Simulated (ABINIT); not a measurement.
Run report: Hf, optical-spectrum calculation (part 2 of 2)

Hf (1 atom in the cell); Kohn-Sham DFT of a periodic cell, LDA, HGH LDA semicore, no spin polarisation (ABINIT 10.8.3); cutoff 1034.03 eV, 12×12×12 k-mesh, fermi-dirac of 0.1 eV. The structure derives from an entry of the Crystallography Open Database.

What the program printed, continued
```
 cartesian forces (eV/Angstrom) at end:
    1     -0.00000000000000    -0.00000000000000    -0.00000000000000
 frms,max,avg= 0.0000000E+00 0.0000000E+00   0.000E+00  0.000E+00  0.000E+00 e/A
 length scales=  5.907948496700  5.907948496700  5.907948496700 bohr
              =  3.126351705521  3.126351705521  3.126351705521 angstroms
 Fermi (or HOMO) energy (hartree) =   0.20944   Average Vxc (hartree)=  -0.41175
 Eigenvalues (hartree) for nkpt= 112  k points:
 kpt#   1, nband= 10, wtk=  0.00231, kpt= -0.0208 -0.0208  0.0625 (reduced coord)
  -2.04966   -0.89388   -0.89323   -0.89323   -0.03924    0.26046    0.26046    0.26614
   0.35853    0.35853
      occupation numbers for kpt#   1
   2.00000    2.00000    2.00000    2.00000    2.00000    0.00000    0.00000    0.00000
   0.00000    0.00000
 prteigrs : prtvol=0 or 1, do not print more k-points.

--- !EnergyTerms
iteration_state     : {dtset: 1, }
comment             : Components of total free energy in Hartree
kinetic             :  1.53983760439572E+01
hartree             :  7.84380368552463E+00
xc                  : -5.98402410981536E+00
Ewald energy        : -3.84092956443743E+01
psp_core            :  3.19299542317124E+00
local_psp           : -2.34915337200267E+01
non_local_psp       : -8.69066240536853E+00
internal            : -5.01403407269318E+01
'-kT*entropy'       : -2.56268254771037E-03
total_energy        : -5.01429034094795E+01
total_energy_eV     : -1.36445791217026E+03
band_energy         : -8.93557136782947E+00
...

 Cartesian components of stress tensor (hartree/bohr^3)
  sigma(1 1)=  4.35129206E-04  sigma(3 2)=  0.00000000E+00
  sigma(2 2)=  4.35129206E-04  sigma(3 1)=  0.00000000E+00
  sigma(3 3)=  4.35129206E-04  sigma(2 1)=  0.00000000E+00

-Cartesian components of stress tensor (GPa)         [Pressure= -1.2802E+01 GPa]
- sigma(1 1)=  1.28019432E+01  sigma(3 2)=  0.00000000E+00
- sigma(2 2)=  1.28019432E+01  sigma(3 1)=  0.00000000E+00
- sigma(3 3)=  1.28019432E+01  sigma(2 1)=  0.00000000E+00

================================================================================
== DATASET  2 ==================================================================

--- !DatasetInfo
iteration_state: {dtset: 2, }
dimensions: {natom: 1, nkpt: 112, mband: 22, nsppol: 1, nspinor: 1, nspden: 1, mpw: 1796, }
cutoff_energies: {ecut:  38.0, pawecutdg:  -1.0, }
electrons: {nelect:   1.20000000E+01, charge:   0.00000000E+00, occopt:   3.00000000E+00, tsmear:   3.67493222E-03, }
meta: {optdriver: 0, ionmov: 0, optcell: 0, iscf: -3, paral_kgb: 0, }
...

 mkfilename : getden/=0, take file _DEN from output of DATASET   1.

 Exchange-correlation functional for the present dataset will be:
  LDA: Perdew-Wang 92 LSD fit to Ceperley-Alder data - ixc=7
  J.P.Perdew and Y.Wang, PRB 45, 13244 (1992)

 Real(R)+Recip(G) space primitive vectors, cartesian coordinates (Bohr,Bohr^-1):
 R(1)= -3.4109557  3.4109557  3.4109557  G(1)=  0.0000000  0.1465865  0.1465865
 R(2)=  3.4109557 -3.4109557  3.4109557  G(2)=  0.1465865  0.0000000  0.1465865
 R(3)=  3.4109557  3.4109557 -3.4109557  G(3)=  0.1465865  0.1465865  0.0000000
 Unit cell volume ucvol=  1.5874067E+02 bohr^3
 Angles (23,13,12)=  1.09471221E+02  1.09471221E+02  1.09471221E+02 degrees

 getcut: wavevector=  0.0000  0.0000  0.0000  ngfft=  36  36  36
         ecut(hartree)=     38.000   => boxcut(ratio)=   2.19588
--------------------------------------------------------------------------------

================================================================================

--- !BeginCycle
iteration_state: {dtset: 2, }
solver: {iscf: -3, nstep: 120, nline: 4, wfoptalg: 0, }
tolerances: {tolwfr: 1.00E-12, }
...

     iter   Etot(hartree)      deltaE(h)  residm     vres2
 Non-SCF case, kpt    1 ( -0.02083 -0.02083  0.06250), residuals and eigenvalues=
  6.81E-14  6.24E-14  4.35E-13  5.81E-13  9.88E-13  1.94E-13  8.48E-13  2.38E-13
  4.16E-13  4.03E-13  4.19E-13  5.94E-13  3.30E-13  9.41E-14  1.81E-13  1.54E-13
  2.89E-13  6.72E-13  5.72E-13  1.52E-12  4.94E-11  8.58E-10
 -2.0497E+00 -8.9388E-01 -8.9323E-01 -8.9323E-01 -3.9239E-02  2.6046E-01
  2.6046E-01  2.6614E-01  3.5853E-01  3.5853E-01  6.9262E-01  6.9888E-01
  6.9888E-01  9.9347E-01  9.9347E-01  1.0287E+00  1.0986E+00  1.0986E+00
  1.3163E+00  1.3745E+00  1.3872E+00  1.3872E+00
 prteigrs : prtvol=0 or 1, do not print more k-points.

--- !ResultsGS
iteration_state: {dtset: 2, }
comment   : Summary of ground state results
lattice_vectors:
- [ -3.4109557,   3.4109557,   3.4109557, ]
- [  3.4109557,  -3.4109557,   3.4109557, ]
- [  3.4109557,   3.4109557,  -3.4109557, ]
lattice_lengths: [   5.90795,    5.90795,    5.90795, ]
lattice_angles: [109.471, 109.471, 109.471, ] # degrees, (23, 13, 12)
lattice_volume:   1.5874067E+02
convergence: {deltae:  0.000E+00, res2:  0.000E+00, residm:  9.949E-13, diffor:  0.000E+00, }
etotal    :  -5.01429034E+01
entropy   :   0.00000000E+00
fermie    :   2.09435483E-01
cartesian_stress_tensor: null
pressure_GPa: null
xred      :
- [  0.0000E+00,   0.0000E+00,   0.0000E+00, Hf]
cartesian_forces: null
force_length_stats: {min: null, max: null, mean: null, }
...

 Integrated electronic density in atomic spheres:
 ------------------------------------------------
 Atom  Sphere_radius  Integrated_density
    1        2.00000          8.44017346
================================================================================

 ----iterations are completed or convergence reached----

 Mean square residual over all n,k,spin=   32.264E-14; max=  99.485E-14
 reduced coordinates (array xred) for    1 atoms
       0.000000000000      0.000000000000      0.000000000000

 cartesian coordinates (angstrom) at end:
    1      0.00000000000000     0.00000000000000     0.00000000000000
 length scales=  5.907948496700  5.907948496700  5.907948496700 bohr
              =  3.126351705521  3.126351705521  3.126351705521 angstroms
 Eigenvalues (hartree) for nkpt= 112  k points:
 kpt#   1, nband= 22, wtk=  0.00231, kpt= -0.0208 -0.0208  0.0625 (reduced coord)
  -2.04966   -0.89388   -0.89323   -0.89323   -0.03924    0.26046    0.26046    0.26614
   0.35853    0.35853    0.69262    0.69888    0.69888    0.99347    0.99347    1.02865
   1.09855    1.09855    1.31635    1.37454    1.38716    1.38716
      occupation numbers for kpt#   1
   2.00000    2.00000    2.00000    2.00000    2.00000    0.00000    0.00000    0.00000
   0.00000    0.00000    0.00000    0.00000    0.00000    0.00000    0.00000    0.00000
   0.00000    0.00000    0.00000    0.00000    0.00000    0.00000
 prteigrs : prtvol=0 or 1, do not print more k-points.

--- !EnergyTerms
iteration_state     : {dtset: 2, }
comment             : Components of total free energy in Hartree
kinetic             :  1.53983759774685E+01
hartree             :  7.84380368552464E+00
xc                  : -5.98402410981536E+00
Ewald energy        : -3.84092956443743E+01
psp_core            :  3.19299542317124E+00
local_psp           : -2.34915337200267E+01
non_local_psp       : -8.69066239018515E+00
internal            : -5.01403407782371E+01
'-kT*entropy'       : -2.56268254782541E-03
total_energy        : -5.01429034607849E+01
...

--- !EnergyTermsDC
iteration_state     : {dtset: 2, }
comment             : '"Double-counting" decomposition of free energy'
band_energy         : -8.93557143880757E+00
Ewald energy        : -3.84092956443743E+01
psp_core            :  3.19299542317124E+00
xc_dc               : -5.98846906692030E+00
internal            : -5.01403407269310E+01
'-kT*entropy'       : -2.56268254782541E-03
total_energy_dc     : -5.01429034094788E+01
...

================================================================================
== DATASET  3 ==================================================================

--- !DatasetInfo
iteration_state: {dtset: 3, }
dimensions: {natom: 1, nkpt: 112, mband: 18, nsppol: 1, nspinor: 1, nspden: 1, mpw: 1796, }
cutoff_energies: {ecut:  38.0, pawecutdg:  -1.0, }
electrons: {nelect:   1.20000000E+01, charge:   0.00000000E+00, occopt:   3.00000000E+00, tsmear:   3.67493222E-03, }
meta: {optdriver: 8, wfk_task: 7, }
...

 mkfilename : getwfk/=0, take file _WFK from output of DATASET   2.

 Exchange-correlation functional for the present dataset will be:
  LDA: Perdew-Wang 92 LSD fit to Ceperley-Alder data - ixc=7
  J.P.Perdew and Y.Wang, PRB 45, 13244 (1992)

--------------------------------------------------------------------------------

 Computation of velocity matrix elements (DDK)

 Parameters extracted from the Abinit header:
    ecut:     38.0
    nkpt:    3456
    mband:   22
    nsppol:  1
    nspinor: 1
    useylm:  0
    inclvkb: 2
    bmin: 1, bmax: 22
    Computing diagonal and off-diagonal matrix elements
    Between band index bmin: 1, bmax: 22

== END DATASET(S) ==============================================================
================================================================================

 -outvars: echo values of variables after computation  --------
            acell      5.9079484967E+00  5.9079484967E+00  5.9079484967E+00 Bohr
           etotal1    -5.0142903409E+01
           etotal2    -5.0142903409E+01
           etotal3     0.0000000000E+00
            fcart1    -0.0000000000E+00 -0.0000000000E+00 -0.0000000000E+00
            fcart3     0.0000000000E+00  0.0000000000E+00  0.0000000000E+00
            rprim     -5.7735026920E-01  5.7735026920E-01  5.7735026920E-01
                       5.7735026920E-01 -5.7735026920E-01  5.7735026920E-01
                       5.7735026920E-01  5.7735026920E-01 -5.7735026920E-01
           strten1     4.3512920578E-04  4.3512920578E-04  4.3512920578E-04
                       0.0000000000E+00  0.0000000000E+00  0.0000000000E+00
           strten3     0.0000000000E+00  0.0000000000E+00  0.0000000000E+00
                       0.0000000000E+00  0.0000000000E+00  0.0000000000E+00
 Calculation completed.
```

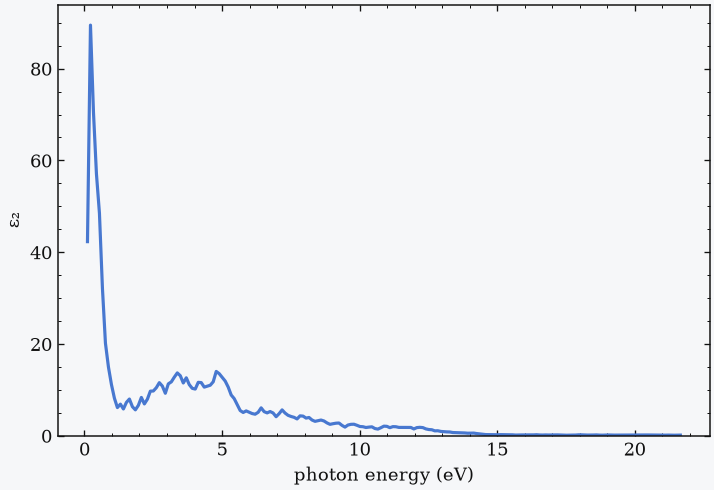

Imaginary part of the dielectric function (first component that the program prints). The highest peak, 89.5, lies at 0.22 eV.

This output came from the following input.

Input
```
# Datasets
ndtset 3

# Pseudopotentials
pp_dirpath "./"
pseudos "Hf_sc.hgh"

# Structure
acell 5.9079484967 5.9079484967 5.9079484967
rprim
    -0.5773502692     0.5773502692     0.5773502692
     0.5773502692    -0.5773502692     0.5773502692
     0.5773502692     0.5773502692    -0.5773502692
ntypat 1
znucl 72
natom 1
typat 1
xred
            0.0            0.0            0.0

# Plane-wave basis
ecut 1034.032677 eV

# k points
ngkpt 12 12 12
nshiftk 2
shiftk
     0.2500000000     0.2500000000     0.2500000000
    -0.2500000000    -0.2500000000    -0.2500000000
istwfk *1

# Exchange and correlation
ixc 7

# Bands and occupations
occopt 3
tsmear 0.1 eV

# SCF cycle
nstep 80

# Output
iomode 3
prteig 0
prtebands 0

# Dataset 1: ground state
nband1 10
tolvrs1 1.0e-12
prtden1 1
prtwf1 0
kptopt1 1

# Dataset 2: empty bands at fixed density
iscf2 -3
getden2 1
nband2 22
nbdbuf2 4
tolwfr2 1.0e-12
nstep2 120
prtden2 0
kptopt2 1

# Dataset 3: wave functions and velocity matrix elements in the full zone
optdriver3 8
wfk_task3 "wfk_optics_fullbz"
getwfk3 2
nband3 18
kptopt3 1
prtevk3 1
inclvkb3 2
```

File optic.abi
```
&FILES
 ddkfile_1 = 'runo_DS3_1_EVK.nc',
 ddkfile_2 = 'runo_DS3_2_EVK.nc',
 ddkfile_3 = 'runo_DS3_3_EVK.nc',
 wfkfile = 'runo_DS3_WFK.nc'
/
&PARAMETERS
 broadening = 0.003675,
 domega = 0.002,
 maxomega = 0.8,
 scissor = 0.000000,
 tolerance = 0.002
/
&COMPUTATIONS
 num_lin_comp = 1,
 lin_comp = 11,
 num_nonlin_comp = 0
/
```

Run as:
```bash
abinit run.abi > log 2>&1
optic optic.abi > optic.log 2>&1
```

Key numbers

```tsv
quantity	value
outcome	converged
space group (tolerance 0.01 Å)	Im-3m (229)
electrons treated	12
free energy	−1364.4579 eV
Fermi energy	5.699 eV
pressure	−12.80 GPa
largest force (length of the vector)	under 0.001 eV/Å
hardware	1 thread of Intel Xeon (Granite Rapids), 32 GiB of memory available, shared host
```

Points of doubt noted for this run: cutoff too low for stress; no intraband term. Spin–orbit coupling is left out, which matters for Hf. The cell is under a tension of 12.8 GPa at this level, so it is not at its volume of zero pressure.
